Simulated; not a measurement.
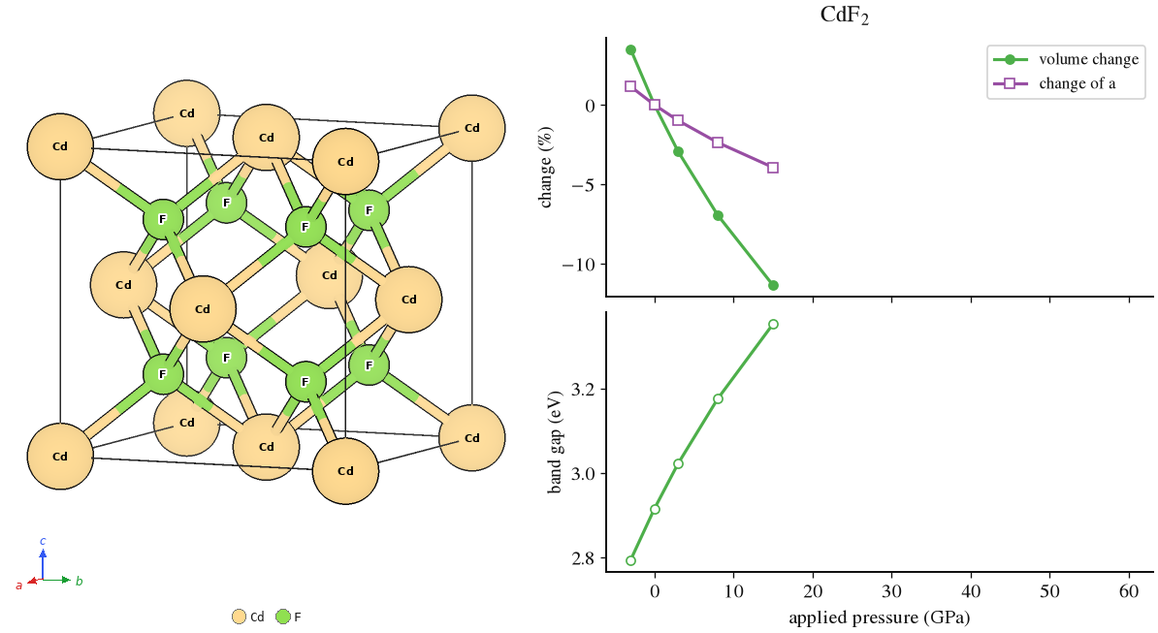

Plotted: volume change, band gap and change of a against applied pressure for CdF₂, space group Fm-3m (No. 225). The conventional cell is drawn beside the plot.

Cell as given: a = 3.876 Å, b = 3.876 Å, c = 3.876 Å, α = 60.00°, β = 60.00°, γ = 60.00°; 3 atoms.

Method: volume, enthalpy and cell of a crystal along a series of hydrostatic pressures at zero temperature, keeping its symmetry; changes are against the given cell; the k mesh follows the cell and the gap; plane waves with PAW datasets, Γ-centred k mesh. Level: PBE, no spin polarisation.

wave cutoff 420 eV; occupations Gaussian; k mesh at zero pressure 8×8×8; smearing width at zero pressure 0.02 eV.

The change of b equals the change of a; the change of c equals the change of a.

The points at applied pressure 30 GPa and 60 GPa are left out of the plot. What values does the calculation give there?

| applied pressure (GPa) | volume change (%) | band gap (eV) | change of a (%) |
| --- | --- | --- | --- |
| 30 | −18.04 | 3.642 | −6.41 |
| 60 | −26.44 | 4.051 | −9.73 |

Timing: 7 timed runs behind this (inputs of 3 atoms) needed 3.8 to 7.8 s of wall time each (median 4.8 s), on one thread of Arm Neoverse V1 or Intel Xeon 6975P-C (Granite Rapids). For example: PBE cell relaxation, 7.2 s. The hosts were shared with other jobs. The program was a development build.
